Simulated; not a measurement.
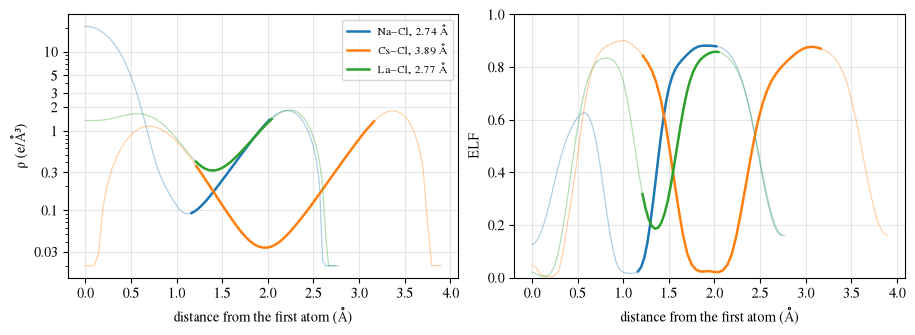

Cs₂NaLaCl₆. Valence electron density and ELF along straight lines between neighbouring atoms. Thin, pale parts lie inside the atomic spheres.

Space group Fm-3m; a cell that goes back to a database of computed crystals (as listed there, or changed since), not necessarily the ambient phase.

These are results of DFT r2SCAN, scalar-relativistic, plane waves, PAW, not measurements.

Core electrons are frozen (PAW), and the valence fields are smoothed inside the atomic spheres.

Question: Compare the contacts.

Answer: Na–Cl (2.74 Å): ρ is about 0.15 e/Å³ halfway; the ELF peaks at about 0.90 in the valence shell of Cl, 0.8 Å from its nucleus, and falls to about 0 next to Na (a closed-shell, largely ionic contact).
Cs–Cl (3.89 Å): ρ at the midpoint is about 0.03 e/Å³; the ELF is about 0 at the midpoint (a largely ionic contact).
La–Cl (2.77 Å): the density is about 0.32 e/Å³ at the midpoint; the ELF peaks at about 0.85 in the valence shell of Cl, 0.8 Å from its nucleus, and drops to about 0.20 between the two atoms (a largely ionic contact).

Timing: the r2SCAN cell relaxation behind this (10 atoms in its input) took 48 s on 8 threads of Intel Xeon at 2.5 GHz (Skylake/Cascade Lake), with a peak memory of 2.3 GiB. The host was shared with other jobs. The program was a development build.
